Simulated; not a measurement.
Run report: C₃₃H₄, geometry relaxation (part 1 of 5)

C₃₃H₄ (slab, 37 atoms in the cell), computed with DFT PBE, scalar-relativistic, plane waves, PAW, no spin polarisation.

The structure derives from an entry of the Crystallography Open Database. The input holds or restrains some coordinates. It belongs to a series of runs on one base structure; here: CH4 put at a hollow C-C site.

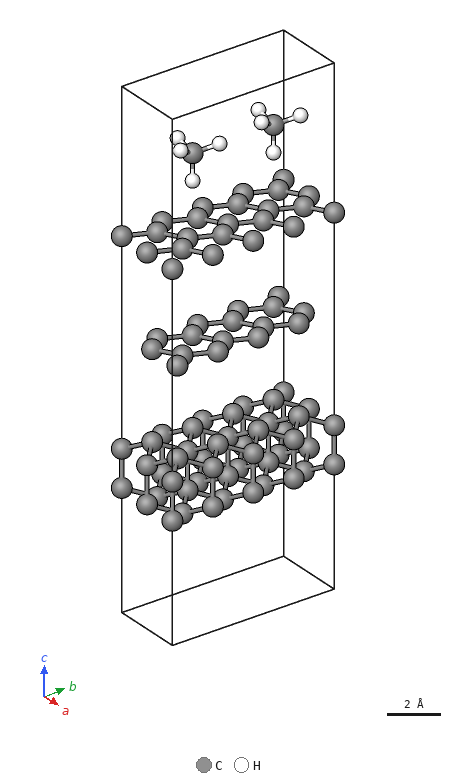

*The starting structure (ball-and-stick view of the 1 × 2 repeat of the cell, with the vacuum cut short, seen slightly off an axis). An atom can appear more than once, as a periodic image.*

Near neighbours in the periodic cell (some may lie outside the picture): C has 3 C at 1.46 to 1.55 Å; C has 4 C at 1.55 Å; H has 1 C at 1.09 Å; C has 4 H at 1.09 Å.

Summary

```json
{"quantity": "outcome", "value": "converged under the restraints of the input"}
{"quantity": "electrons treated", "value": "136"}
{"quantity": "free energy", "value": "−8327.8649 eV"}
{"quantity": "vacuum level above the Fermi level, top face", "value": "4.49 eV"}
{"quantity": "vacuum level above the Fermi level, bottom face", "value": "5.69 eV"}
{"quantity": "Fermi energy", "value": "0.841 eV"}
{"quantity": "gap on the k-point mesh", "value": "0.03 eV"}
{"quantity": "final volume", "value": "599.85 Å³"}
{"quantity": "work function (upper face)", "value": "4.49 eV"}
{"quantity": "largest force (length of the vector) at the end, held atoms and coordinates included", "value": "6.586 eV/Å"}
{"quantity": "hardware", "value": "4 threads of an x86-64 CPU, shared host"}
{"quantity": "wall time", "value": "9.7 min (CPU time 33 min)"}
{"quantity": "peak memory", "value": "1.6 GiB"}
```

The program warns: the exchange-correlation potential is rough where the density is thin.

Input file
```yaml
crystal:
  lattice:
    - [5.0508284732, 0.0, 0.0]
    - [-2.5254142366, 4.3741457679, 0.0]
    - [0.0, 0.0, 27.1511742912]
  atoms:
    - { symbol: C, position: [0.6666666667, 0.3333333333, 0.3130619659] }
    - { symbol: C, position: [0.6666666667, 0.8333333333, 0.3130619659] }
    - { symbol: C, position: [0.1666666667, 0.3333333333, 0.3130619659] }
    - { symbol: C, position: [0.1666666667, 0.8333333333, 0.3130619659] }
    - { symbol: C, position: [0.5, 0.5, 0.3320481806] }
    - { symbol: C, position: [0.5, 0.0, 0.3320481806] }
    - { symbol: C, position: [0.0, 0.5, 0.3320481806] }
    - { symbol: C, position: [0.0, 0.0, 0.3320481806] }
    - { symbol: C, position: [0.0, 0.5, 0.3890068244] }
    - { symbol: C, position: [0.0, 0.0, 0.3890068244] }
    - { symbol: C, position: [0.5, 0.5, 0.3890068244] }
    - { symbol: C, position: [0.5, 0.0, 0.3890068244] }
    - { symbol: C, position: [0.8333333333, 0.6666666667, 0.407993039] }
    - { symbol: C, position: [0.8333333333, 0.1666666667, 0.407993039] }
    - { symbol: C, position: [0.3333333333, 0.6666666667, 0.407993039] }
    - { symbol: C, position: [0.3333333333, 0.1666666667, 0.407993039] }
    - { symbol: C, position: [0.3333333333, 0.6666666667, 0.5431357121] }
    - { symbol: C, position: [0.3333333333, 0.1666666667, 0.5431357121] }
    - { symbol: C, position: [0.8333333333, 0.6666666667, 0.5431357121] }
    - { symbol: C, position: [0.8333333333, 0.1666666667, 0.5431357121] }
    - { symbol: C, position: [0.1666666667, 0.8333333333, 0.5431776148] }
    - { symbol: C, position: [0.1666666667, 0.3333333333, 0.5431776148] }
    - { symbol: C, position: [0.6666666667, 0.8333333333, 0.5431776148] }
    - { symbol: C, position: [0.6666666667, 0.3333333333, 0.5431776148] }
    - { symbol: C, position: [0.6666666667, 0.8333333333, 0.6986501403] }
    - { symbol: C, position: [0.6666666667, 0.3333333333, 0.6986501403] }
    - { symbol: C, position: [0.1666666667, 0.8333333333, 0.6986501403] }
    - { symbol: C, position: [0.1666666667, 0.3333333333, 0.6986501403] }
    - { symbol: C, position: [0.5, 0.0, 0.6986377896] }
    - { symbol: C, position: [0.5, 0.5, 0.6986377896] }
    - { symbol: C, position: [0.0, 0.0, 0.6986377896] }
    - { symbol: C, position: [0.0, 0.5, 0.6986377896] }
    - { symbol: H, position: [0.3333333333, 0.6666666667, 0.767892081] }
    - { symbol: C, position: [0.3333333333, 0.6666666667, 0.8080376742] }
    - { symbol: H, position: [0.5099090704, 0.8895577171, 0.82128572] }
    - { symbol: H, position: [0.1104422829, 0.6203513533, 0.82128572] }
    - { symbol: H, position: [0.3796486467, 0.4900909296, 0.82128572] }
basis:
  ecutwfc: 420
kpoints:
  mp_grid: { grid: [6, 6, 1] }
hamiltonian:
  xc: pbe
scf:
  occupations: { method: gaussian, width: 0.05 }
output:
  forces: true
  eigenvalues: true
  write_density: true
  write_potential: true
  elf: true
  volumetric_format: npy
relax:
  adjacent_minimum: "off"
  f_tol: 0.03
  max_steps: 70
  constraints: [{ sites: [0, 1, 2, 3, 4, 5, 6, 7, 8, 9, 10, 11, 12, 13, 14, 15] }]
efield:
  axis: 3
  dipole_correction: true
  ramp_width: 0.04
```

Launched with:
```bash
dft run input.yaml --threads 4 --pin off --max-ram 12288MiB --backend cpu --events-out ev --progress --plain --runs-dir out
```

The program's output
```
Engine: dft, x86_64-unknown-linux-gnu
Pseudopotentials: kind: paw
Pseudopotential: C, paw, valence charge 4, recommended cutoff 420 eV (normal), C.paw
Pseudopotential: H, paw, valence charge 1, recommended cutoff 420 eV (normal), H.paw
Functional definition: PBE
  parameter kappa = 0.804
  parameter beta = 0.06672455060314922
  exchange = pbe_x(kappa = kappa, mu = beta*pi^2/3)
  correlation = pbe_c(beta = beta)
Crystal: 37 atoms, lattice volume = 599.853 Å³
Basis set: ecut = 420 eV, 11857 PW (Γ), exchange–correlation on 72×72×384 points (8 copies of the dense FFT grid, shifted against one another)
Bands: 105, of which v1, the nominal top of the filled ones, is band 68 counted from 1 (67 counted from 0)
Symmetry: 3 space group operations
Space group: P3 (ITA 143), of the structure as read, at distance tolerance 8.4e-5 Å
k-points: 8 of 36 (time reversal used)
Non-local potential: C, projectors of the file, l = 0: 2, l = 1: 2, l = 2: 1
Non-local potential: H, projectors of the file, l = 0: 2, l = 1: 1
PAW form: soft (Blöchl's): semilocal exchange-correlation on the pseudo side does not see the compensation charge
PAW one-centre angular grid: C, 110 points (default); XC on 64 Gauss nodes
PAW one-centre angular grid: H, 110 points (default); XC on 64 Gauss nodes
Initial density: superposition of atomic densities (neutral atoms: chi_scale 0, normalization atom), corrected by the library's trained network
Initial wavefunctions: pseudopotential atomic-orbital guess
Functional: x = pbe(κ = 0.804, μ = 0.2195149727645171), c = pbe(β = 0.06672455060314922)
SCF iter   1: F=—  HF=-8327.899038 eV  |F-HF|=—  |Δ(HF+E_count)|=         —  Δρ=1.13e-2  dr2=3.86e0  ethr=1.77e-3  p=0.122 e·Å  D=3.68e-2 V/Å  ΔV_dip=-1.00 eV  dr2_dipole=1.13e0  V_vac-E_F(+/−)=5.46/6.46 eV  ⟨swp⟩=10.4  Hψ=5204  notcnv=0  defer=158
efield: sawtooth ramp at fractional position 0.0472 (placed from the atoms, in the widest stretch of the axis that holds none; the zero of the levels goes with the place), width 0.0400; the density the first Hamiltonian is built on has a dipole p = 0.122 e·Å; the dipole correction subtracts the counter field D = 3.68e-2 V/Å, which shifts the + side's vacuum level by -1.00 eV against the − side's; the planar-averaged density in the ramp window peaks in size at 5.8e-5 e/Å³
preconditioner: auto → LDOS  [insulator: Δε(μ)=0.224 eV  Ē_g=14.523 eV  σ=0.050 eV  W_gap=0.70  n_scr=96 (ndim 8)  ℏωp=17.7 eV  f_vac=0.458  D(μ)=7.78/eV (n_scr^D=42)  ε∞_Penn≈2.5  β→1.0]
SCF iter   2: F=—  HF=-8328.273519 eV  |F-HF|=—  |Δ(HF+E_count)|=   3.74e-1  Δρ=2.33e-2  dr2=2.16e1  ethr=1.77e-3  p=-0.026 e·Å  D=-7.71e-3 V/Å  ΔV_dip=0.21 eV  dr2_dipole=5.61e0  V_vac-E_F(+/−)=5.35/5.14 eV  ⟨swp⟩=2.0  Hψ=1019  notcnv=0  defer=216  recentre
SCF iter   3: F=—  HF=-8327.775080 eV  |F-HF|=—  |Δ(HF+E_count)|=   4.98e-1  Δρ=1.17e-2  dr2=3.85e0  ethr=1.77e-3  p=0.349 e·Å  D=1.05e-1 V/Å  ΔV_dip=-2.85 eV  dr2_dipole=1.58e0  V_vac-E_F(+/−)=3.70/6.56 eV  ⟨swp⟩=2.0  Hψ=849  notcnv=0  defer=216
SCF iter   4: F=—  HF=-8327.598328 eV  |F-HF|=—  |Δ(HF+E_count)|=   1.77e-1  Δρ=5.18e-3  dr2=5.34e-1  ethr=1.77e-3  p=0.181 e·Å  D=5.47e-2 V/Å  ΔV_dip=-1.48 eV  dr2_dipole=8.38e-2  V_vac-E_F(+/−)=4.67/6.15 eV  ⟨swp⟩=1.0  Hψ=968  notcnv=0  defer=178
SCF iter   5: F=—  HF=-8327.625490 eV  |F-HF|=—  |Δ(HF+E_count)|=   2.72e-2  Δρ=2.41e-3  dr2=3.86e-1  ethr=3.93e-4  p=0.211 e·Å  D=6.37e-2 V/Å  ΔV_dip=-1.73 eV  dr2_dipole=7.82e-2  V_vac-E_F(+/−)=4.14/5.87 eV  ⟨swp⟩=1.9  Hψ=906  notcnv=0  defer=235
SCF iter   6: F=—  HF=-8327.599417 eV  |F-HF|=—  |Δ(HF+E_count)|=   2.61e-2  Δρ=1.38e-3  dr2=2.59e-1  ethr=2.84e-4  p=0.186 e·Å  D=5.60e-2 V/Å  ΔV_dip=-1.52 eV  dr2_dipole=1.58e-1  V_vac-E_F(+/−)=4.30/5.82 eV  ⟨swp⟩=1.0  Hψ=694  notcnv=0  defer=238
SCF iter   7: F=—  HF=-8327.575312 eV  |F-HF|=—  |Δ(HF+E_count)|=   2.41e-2  Δρ=2.61e-3  dr2=5.42e-1  ethr=1.91e-4  p=0.099 e·Å  D=3.00e-2 V/Å  ΔV_dip=-0.81 eV  dr2_dipole=3.64e-1  V_vac-E_F(+/−)=4.86/5.67 eV  ⟨swp⟩=2.0  Hψ=1014  notcnv=0  defer=244
SCF iter   8: F=—  HF=-8327.553464 eV  |F-HF|=—  |Δ(HF+E_count)|=   2.18e-2  Δρ=7.68e-4  dr2=1.76e-2  ethr=1.91e-4  p=0.127 e·Å  D=3.83e-2 V/Å  ΔV_dip=-1.04 eV  dr2_dipole=3.20e-4  V_vac-E_F(+/−)=4.67/5.71 eV  ⟨swp⟩=1.0  Hψ=690  notcnv=0  defer=244
SCF iter   9: F=—  HF=-8327.553952 eV  |F-HF|=—  |Δ(HF+E_count)|=   4.88e-4  Δρ=4.47e-4  dr2=2.14e-2  ethr=1.29e-5  p=0.121 e·Å  D=3.65e-2 V/Å  ΔV_dip=-0.99 eV  dr2_dipole=1.30e-2  V_vac-E_F(+/−)=4.71/5.70 eV  ⟨swp⟩=1.4  Hψ=877  notcnv=0  defer=243
SCF iter  10: F=—  HF=-8327.553950 eV  |F-HF|=—  |Δ(HF+E_count)|=   1.69e-6  Δρ=4.78e-4  dr2=3.71e-2  ethr=1.29e-5  p=0.129 e·Å  D=3.90e-2 V/Å  ΔV_dip=-1.06 eV  dr2_dipole=2.37e-2  V_vac-E_F(+/−)=4.66/5.71 eV  ⟨swp⟩=1.0  Hψ=627  notcnv=0  defer=243
SCF iter  11: F=—  HF=-8327.553595 eV  |F-HF|=—  |Δ(HF+E_count)|=   3.55e-4  Δρ=3.42e-4  dr2=1.91e-2  ethr=1.29e-5  p=0.128 e·Å  D=3.86e-2 V/Å  ΔV_dip=-1.05 eV  dr2_dipole=1.21e-2  V_vac-E_F(+/−)=4.66/5.71 eV  ⟨swp⟩=1.0  Hψ=597  notcnv=0  defer=243
SCF iter  12: F=—  HF=-8327.553206 eV  |F-HF|=—  |Δ(HF+E_count)|=   3.89e-4  Δρ=6.00e-5  dr2=1.72e-4  ethr=1.29e-5  p=0.124 e·Å  D=3.75e-2 V/Å  ΔV_dip=-1.02 eV  dr2_dipole=1.03e-4  V_vac-E_F(+/−)=4.68/5.70 eV  ⟨swp⟩=1.0  Hψ=597  notcnv=0  defer=243
SCF iter  13: F=—  HF=-8327.553215 eV  |F-HF|=—  |Δ(HF+E_count)|=   9.10e-6  Δρ=5.87e-5  dr2=4.41e-4  ethr=1.26e-7  p=0.124 e·Å  D=3.73e-2 V/Å  ΔV_dip=-1.01 eV  dr2_dipole=2.80e-4  V_vac-E_F(+/−)=4.68/5.69 eV  ⟨swp⟩=1.1  Hψ=629  notcnv=0  defer=243
SCF iter  14: F=—  HF=-8327.553208 eV  |F-HF|=—  |Δ(HF+E_count)|=   7.01e-6  Δρ=1.85e-5  dr2=3.31e-5  ethr=1.26e-7  p=0.124 e·Å  D=3.74e-2 V/Å  ΔV_dip=-1.02 eV  dr2_dipole=2.03e-5  V_vac-E_F(+/−)=4.68/5.69 eV  ⟨swp⟩=1.0  Hψ=597  notcnv=0  defer=243
SCF iter  15: F=-8327.553208 eV  HF=-8327.553208 eV  |F-HF|=1.03e-9  |Δ(HF+E_count)|=   2.05e-7  Δρ=2.93e-6  dr2=2.37e-7  ethr=1.65e-8  p=0.124 e·Å  D=3.74e-2 V/Å  ΔV_dip=-1.02 eV  dr2_dipole=6.91e-8  V_vac-E_F(+/−)=4.68/5.69 eV  ⟨swp⟩=36.8  Hψ=10466  notcnv=0
SCF 1 converged in 15 iterations: F = -8327.553208 eV  dr2 = 2.37e-7
  greatest PAW one-centre occupation: 0.661 electrons in one spin orbital (limit 2), on the C atom at site 33 (counted from 0), in its partial waves of l = 0
relax step   1: F+E_penalty+E_count = -8327.55320757 eV  Δ(F+E_penalty+E_count) = +0.000e0 eV  max|allowed force component| = 5.519e-1 eV/Å  Δτ_max = 0.0000 Å  (15 SCF iters, dr2 threshold 2.25e-5 eV, accepted)
Initial density: handed on by an earlier stage of this run
Initial wavefunctions: those handed on with the density
iter 1 solved again at ethr=1.06e-3 eV; its pass at ethr=3.10e-3 eV (dr2=1.45e0 eV) is discarded
SCF iter   1: F=—  HF=-8328.124582 eV  |F-HF|=—  |Δ(HF+E_count)|=         —  Δρ=1.85e-2  dr2=1.46e0  ethr=1.06e-3  p=0.124 e·Å  D=3.74e-2 V/Å  ΔV_dip=-1.02 eV  dr2_dipole=1.65e-2  V_vac-E_F(+/−)=4.67/5.69 eV  ⟨swp⟩=1.0  Hψ=3367  notcnv=0  defer=172
efield: sawtooth ramp at fractional position 0.0472 (handed on by an earlier solve), width 0.0400; the density the first Hamiltonian is built on has a dipole p = 0.124 e·Å; the dipole correction subtracts the counter field D = 3.74e-2 V/Å, which shifts the + side's vacuum level by -1.02 eV against the − side's; the planar-averaged density in the ramp window peaks in size at 1.6e-6 e/Å³
preconditioner: auto → LDOS  [insulator: Δε(μ)=0.050 eV  Ē_g=14.379 eV  σ=0.050 eV  W_gap=0.52  n_scr=96 (ndim 8)  ℏωp=17.7 eV  f_vac=0.456  D(μ)=4.96/eV (n_scr^D=10)  ε∞_Penn≈2.5  β→1.0]
SCF iter   2: F=—  HF=-8327.943741 eV  |F-HF|=—  |Δ(HF+E_count)|=   1.81e-1  Δρ=7.46e-3  dr2=6.32e-1  ethr=1.06e-3  p=0.032 e·Å  D=9.63e-3 V/Å  ΔV_dip=-0.26 eV  dr2_dipole=2.08e-2  V_vac-E_F(+/−)=5.42/5.68 eV  ⟨swp⟩=3.2  Hψ=1569  notcnv=0  defer=182
SCF iter   3: F=—  HF=-8327.750168 eV  |F-HF|=—  |Δ(HF+E_count)|=   1.94e-1  Δρ=1.42e-3  dr2=9.48e-3  ethr=4.64e-4  p=0.146 e·Å  D=4.41e-2 V/Å  ΔV_dip=-1.20 eV  dr2_dipole=2.81e-4  V_vac-E_F(+/−)=4.50/5.70 eV  ⟨swp⟩=2.8  Hψ=1599  notcnv=0  defer=210
SCF iter   4: F=—  HF=-8327.749164 eV  |F-HF|=—  |Δ(HF+E_count)|=   1.00e-3  Δρ=5.23e-4  dr2=2.16e-3  ethr=6.97e-6  p=0.124 e·Å  D=3.73e-2 V/Å  ΔV_dip=-1.01 eV  dr2_dipole=2.55e-4  V_vac-E_F(+/−)=4.68/5.69 eV  ⟨swp⟩=3.0  Hψ=1209  notcnv=0  defer=211
SCF iter   5: F=—  HF=-8327.748674 eV  |F-HF|=—  |Δ(HF+E_count)|=   4.90e-4  Δρ=1.36e-4  dr2=1.81e-4  ethr=1.59e-6  p=0.129 e·Å  D=3.88e-2 V/Å  ΔV_dip=-1.05 eV  dr2_dipole=6.40e-5  V_vac-E_F(+/−)=4.64/5.69 eV  ⟨swp⟩=2.1  Hψ=1081  notcnv=0  defer=211
SCF iter   6: F=—  HF=-8327.748671 eV  |F-HF|=—  |Δ(HF+E_count)|=   2.36e-6  Δρ=5.41e-5  dr2=2.21e-5  ethr=1.33e-7  p=0.130 e·Å  D=3.93e-2 V/Å  ΔV_dip=-1.07 eV  dr2_dipole=5.19e-8  V_vac-E_F(+/−)=4.63/5.70 eV  ⟨swp⟩=2.0  Hψ=1098  notcnv=0  defer=210
SCF iter   7: F=—  HF=-8327.748693 eV  |F-HF|=—  |Δ(HF+E_count)|=   2.22e-5  Δρ=3.20e-5  dr2=2.54e-5  ethr=1.40e-8  p=0.130 e·Å  D=3.93e-2 V/Å  ΔV_dip=-1.07 eV  dr2_dipole=4.38e-6  V_vac-E_F(+/−)=4.63/5.70 eV  ⟨swp⟩=31.1  Hψ=9313  notcnv=0
SCF iter   8: F=-8327.748696 eV  HF=-8327.748696 eV  |F-HF|=3.70e-7  |Δ(HF+E_count)|=   2.43e-6  Δρ=7.23e-6  dr2=2.51e-7  ethr=1.40e-8  p=0.130 e·Å  D=3.92e-2 V/Å  ΔV_dip=-1.06 eV  dr2_dipole=5.79e-12  V_vac-E_F(+/−)=4.63/5.70 eV  ⟨swp⟩=16.8  Hψ=7115  notcnv=0
SCF 2 converged in 8 iterations: F = -8327.748696 eV  dr2 = 2.51e-7
  greatest PAW one-centre occupation: 0.660 electrons in one spin orbital (limit 2), on the C atom at site 2 (counted from 0), in its partial waves of l = 0
relax step   2: F+E_penalty+E_count = -8327.74869616 eV  Δ(F+E_penalty+E_count) = -1.955e-1 eV  max|allowed force component| = 2.152e-1 eV/Å  Δτ_max = 0.1987 Å  (8 SCF iters, dr2 threshold 1.90e-5 eV, accepted)
[... from here on the SCF iterations and repeated set-up lines of each step are left out, up to the last step ...]
SCF 3 converged in 10 iterations: F = -8327.803083 eV  dr2 = 3.66e-8
relax step   3: F+E_penalty+E_count = -8327.80308311 eV  Δ(F+E_penalty+E_count) = -5.439e-2 eV  max|allowed force component| = 3.262e-1 eV/Å  Δτ_max = 0.1338 Å  (10 SCF iters, dr2 threshold 2.89e-6 eV, accepted)
SCF 4 converged in 7 iterations: F = -8327.837051 eV  dr2 = 5.00e-6
relax step   4: F+E_penalty+E_count = -8327.83705111 eV  Δ(F+E_penalty+E_count) = -3.397e-2 eV  max|allowed force component| = 3.445e-1 eV/Å  Δτ_max = 0.1527 Å  (7 SCF iters, dr2 threshold 1.62e-5 eV, accepted)
SCF 5 converged in 6 iterations: F = -8327.828677 eV  dr2 = 7.51e-6
relax step   5: F+E_penalty+E_count = -8327.82867664 eV  Δ(F+E_penalty+E_count) = +8.374e-3 eV  max|allowed force component| = 1.313e0 eV/Å  Δτ_max = 0.1315 Å  (6 SCF iters, dr2 threshold 1.00e-4 eV, rejected (line search))
SCF 6 converged in 10 iterations: F = -8327.845824 eV  dr2 = 2.40e-10
relax step   6: F+E_penalty+E_count = -8327.84582379 eV  Δ(F+E_penalty+E_count) = -8.773e-3 eV  max|allowed force component| = 3.549e-2 eV/Å  Δτ_max = 0.0638 Å  (10 SCF iters, accepted)
SCF 7 converged in 9 iterations: F = -8327.852021 eV  dr2 = 3.10e-8
relax step   7: F+E_penalty+E_count = -8327.85202081 eV  Δ(F+E_penalty+E_count) = -6.197e-3 eV  max|allowed force component| = 1.069e-1 eV/Å  Δτ_max = 0.0957 Å  (9 SCF iters, accepted)
SCF 8 converged in 11 iterations: F = -8327.856756 eV  dr2 = 4.43e-10
relax step   8: F+E_penalty+E_count = -8327.85675621 eV  Δ(F+E_penalty+E_count) = -4.735e-3 eV  max|allowed force component| = 6.839e-2 eV/Å  Δτ_max = 0.1371 Å  (11 SCF iters, accepted)
SCF 9 converged in 7 iterations: F = -8327.858733 eV  dr2 = 2.14e-7
relax step   9: F+E_penalty+E_count = -8327.85873292 eV  Δ(F+E_penalty+E_count) = -1.977e-3 eV  max|allowed force component| = 1.553e-2 eV/Å  Δτ_max = 0.1042 Å  (7 SCF iters, dr2 threshold 1.91e-6 eV, accepted)
SCF 10 converged in 4 iterations: F = -8327.858733 eV  dr2 = 1.06e-8
```
